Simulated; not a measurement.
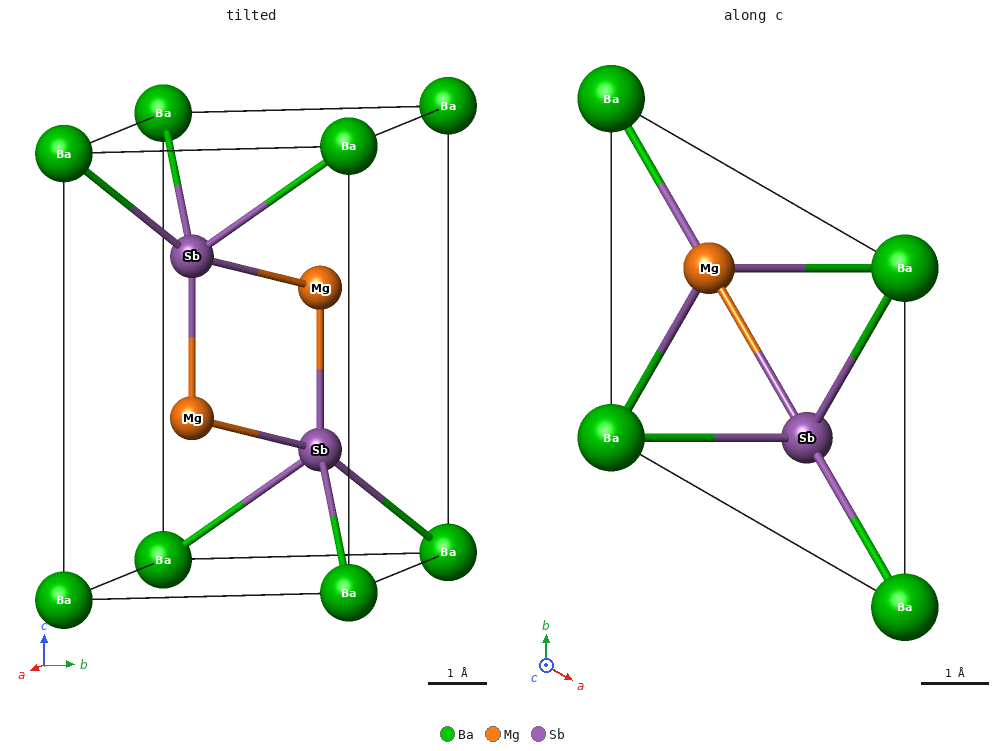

We look at a ball-and-stick model of the crystal slightly off an axis and along the c axis. The wireframe shows the conventional unit cell.

BaMg2Sb2, CaAl₂Si₂ type, space group P-3m1 (No. 164), a = 5.068 Å, b = 5.068 Å, c = 7.912 Å, α = 90.00°, β = 90.00°, γ = 120.00°. It goes back to a structure based on an entry of the Crystallography Open Database. The cell was then strained or its atoms displaced on purpose. It was run through an electronic-structure code as a DFT input.

This one geometry was computed with an electronic-structure code (DFT, plane waves, PAW) at three levels of theory: r2SCAN, PBE and HSE06. It was relaxed with r2SCAN and then strained.

> How does the band gap change with the level of theory?

PBE: a gap of 0.76 eV, indirect; r2SCAN: a gap of 1.04 eV, indirect; HSE06: a gap of 1.23 eV, indirect.

> Collect the results in a table.

| level | cutoff (eV) | k-mesh of the run's cell | gap (eV) | pressure (GPa) |
| --- | --- | --- | --- | --- |
| r2SCAN | 500 | 6×6×4 | 1.04 | -2.6 |
| PBE | 420 | 6×6×4 | 0.76 | -2.1 |
| HSE06 | 420 | 6×6×2 | 1.23 | -2.7 |

Gaps are taken on the k-mesh, the band path or extra points of each run.

Wall-clock times with 5 atoms in the input: PBE single point, 1.6 s; r2SCAN single point, 5.8 s; HSE06 single point, 98 s. They ran on 4 threads of Intel Xeon 6975P-C (Granite Rapids). Each time covers all that its run computed. The hosts were shared, so the times are rough. The program was a development build.
